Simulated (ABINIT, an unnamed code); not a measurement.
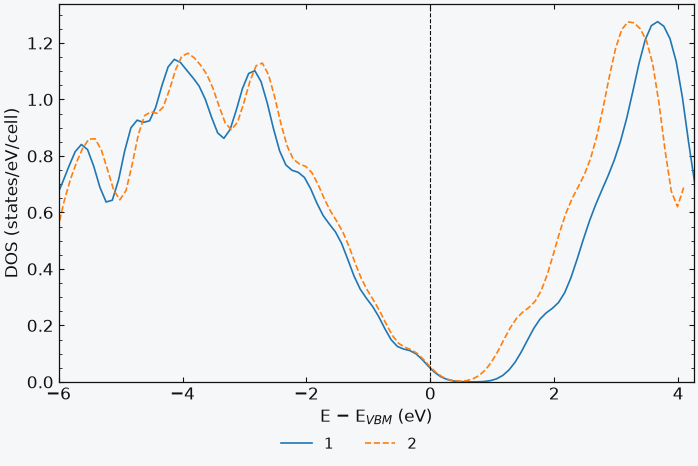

Total densities of states of zincblende BAs, space group F-43m, 2 atoms in the primitive cell (cubic a = 4.777 Å), by two methods on the same cell. The DOS curves are built from the levels of the k mesh with Gaussians 0.55 eV wide, which also blur the band edges; ripples of that width can come from the mesh. Each is counted from its own valence-band top.

Which curve is which? The methods: r2SCAN (unnamed-code LAPW), SOGGA (ABINIT).

1 is r2SCAN (unnamed-code LAPW); 2 is SOGGA (ABINIT). r2SCAN (unnamed-code LAPW) gives a gap of 1.37 eV and SOGGA (ABINIT) gives a gap of 1.01 eV.

Settings. r2SCAN (unnamed-code LAPW): all-electron LAPW, no spin polarisation, no spin-orbit coupling, 10×10×10 k mesh, Fermi-Dirac smearing of 0.05 eV (unnamed code). SOGGA (ABINIT): JTH PAW PBE v2.0, no spin polarisation, no spin-orbit coupling, 10×10×10 k mesh, 408 eV cutoff, Fermi-Dirac smearing of 0.05 eV (ABINIT).

Gaps are the smallest over all k points computed. The two runs differ in program as well. Spin-orbit coupling is left out, which matters for As. LDA, GGA and most meta-GGA functionals understate gaps. SOGGA (ABINIT): the PAW data sets were made with another functional.

Wall time with 2 atoms in the input: r2SCAN band structure in the unnamed code, 16 s on one thread of Arm Neoverse V2. The hosts were shared, so the times are rough. The unnamed code was a development build.
